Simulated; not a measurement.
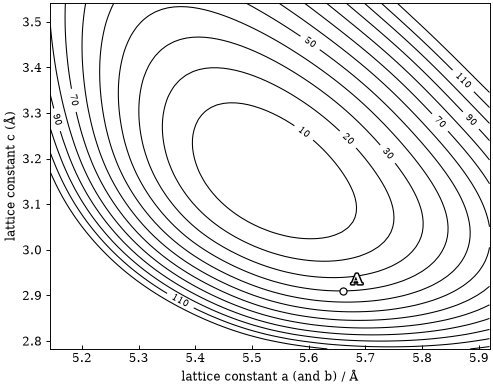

GaSb (I-4m2, No. 119; 2 atoms in the cell). 
- The energy is mapped over the lattice constants a and c of the conventional cell.
- First axis: lattice constant a (and b). Second axis: lattice constant c.
- Nothing is relaxed (symmetry fixes all fractional coordinates).
- Grid: 7 × 7 points.
- Energies: meV/atom, counted from the lowest grid point.
- Method: DFT PBE, scalar-relativistic, plane waves, PAW. Settings: cutoff 420 eV, k-mesh 16×16×16, gaussian smearing 0.15 eV, no spin polarisation.

The picture shows contour lines labelled in meV/atom (none above 120), the point A. Between grid points the surface is interpolated.

Q: Which way does the force act at A, and how strong is it?

A: A, at lattice constant a (and b) = 5.660 Å, lattice constant c = 2.909 Å, is not a stationary point. The computed force is 5.4 meV/atom for each Å towards smaller values of lattice constant a (and b) and 400 meV/atom for each Å towards larger values of lattice constant c.

Time and hardware: a run of the calculation behind this (2 atoms in its input) took 7.1 min of wall time on one thread of AMD EPYC 9R45 (Zen 5). The host was shared, so the time is rough. The program was a development build.
